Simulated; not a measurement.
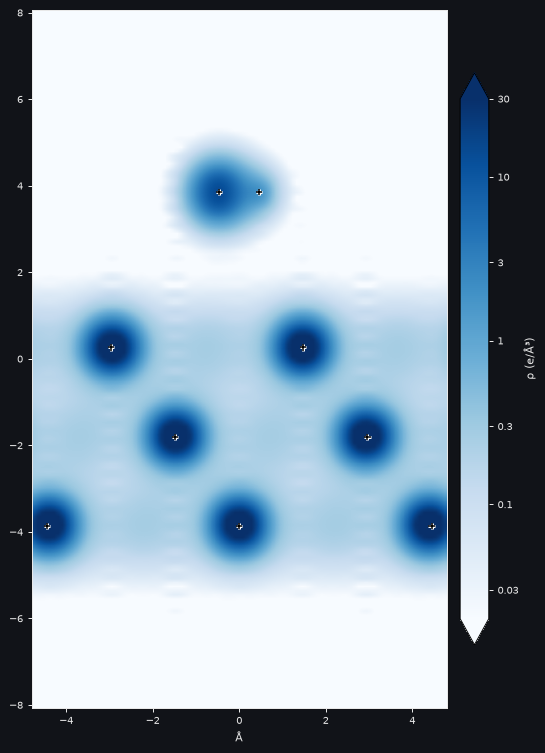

The valence charge density (pseudo) on a plane through atoms (crosses mark nuclei in the plane).

These are results of an electronic-structure code, DFT PBE, scalar-relativistic, plane waves, PAW, not measurements.

Candidates:
A. AlGaAs2, a = 7.03 Å, b = 4.06 Å, c = 7.03 Å, α = 90.00°, β = 109.48°, γ = 90.00°. Space group Pc; a point of a scan over the structure, not its minimum; a structure from a database of computed crystals, not necessarily the ambient phase; not relaxed (largest force 0.5 eV/Å); PAW files of the earlier set (soft_1).
B. MgO, a = 10.44 Å, b = 3.52 Å, c = 6.10 Å, α = 90.00°, β = 125.73°, γ = 90.00°. Space group Cm; a point of a scan over the structure, not its minimum; a structure from a database of computed crystals, not necessarily the ambient phase; not relaxed (largest force 0.9 eV/Å); PAW files of the earlier set (soft_1).
C. Cu12HF (slab), a = 5.13 Å, b = 5.13 Å, c = 22.12 Å, α = 90.00°, β = 90.00°, γ = 120.00°. A point of a scan over the structure, not its minimum; computed without spin polarisation; PAW files of the earlier set (soft_1).

Q: Which system is this?

A: Candidate C: Cu12HF on the (110) plane of the calculation cell, a cut from vacuum to vacuum, which holds Cu, F and H. F–H (0.93 Å): ρ at the midpoint is about 4.6 e/Å³. Cu–Cu (2.54 Å): ρ is about 0.28 e/Å³ halfway.

Run times: 3 timed runs behind this (PBE single point; inputs of 8 to 14 atoms) needed 73 s to 1.7 min of wall time each, on 2 to 4 threads of Arm Neoverse N1. Launch command of the longest: `dft run input.yaml --threads 2 --pin off --max-ram 4096MiB --backend cpu --events-out ev --progress --plain --runs-dir out`. The hosts were shared, and the program was a development build.
